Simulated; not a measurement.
System: InSe.

```
In Se
1.0
    11.89323    0.00000    0.03512
     0.00000    4.13853    0.00000
    -1.60811    0.00000    4.19917
In Se
4 4
Cartesian
  4.5461 2.0693 0.0947
  10.4927 0.0000 0.1123
  -0.2076 0.0000 4.1220
  5.7390 2.0693 4.1396
  0.8001 2.0693 2.6657
  6.7468 0.0000 2.6833
  3.5384 0.0000 1.5510
  9.4850 2.0693 1.5686
```

Space group C2/m.

Method: DFT PBE+D3(BJ), scalar-relativistic, plane waves, PAW.

> Predict the valence pseudo-density and electron localisation function between the atoms.

In–Se (2.69 Å): ρ at the midpoint is about 0.38 e/Å³; the ELF is about 0.50 at the midpoint.
In–In (2.81 Å): the density is about 0.33 e/Å³ at the midpoint; the ELF reaches about 0.55 near the midpoint.

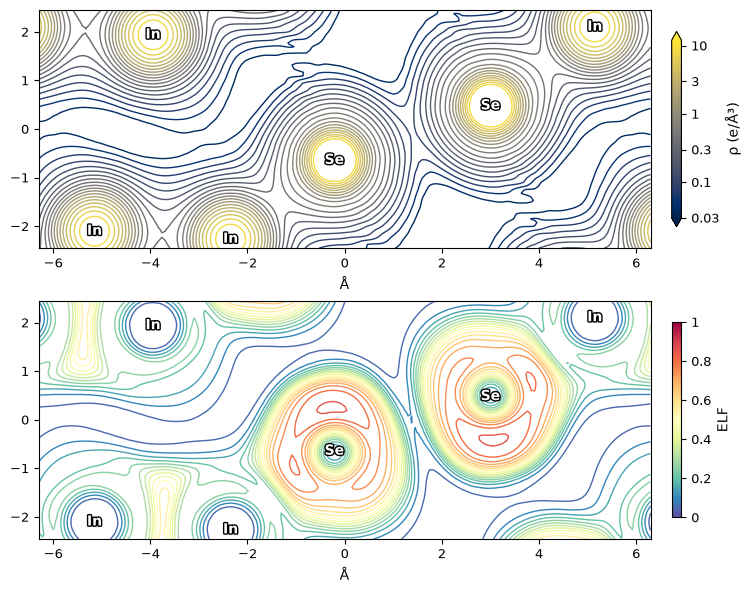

Computed valence pseudo-density and electron localisation function on the (010) plane of the conventional cell, in this order. 

The density is the valence pseudo-density of a PAW calculation; it isn't the true density close to the nuclei.

A run of the PBE+D3(BJ) cell relaxation behind this (4 atoms in its input) took 5.2 min (wall time) on one thread of Intel Xeon at 2.5 GHz (Skylake/Cascade Lake), with a peak memory of 0.86 GiB. The host was shared, so the time is rough. The program was a development build.
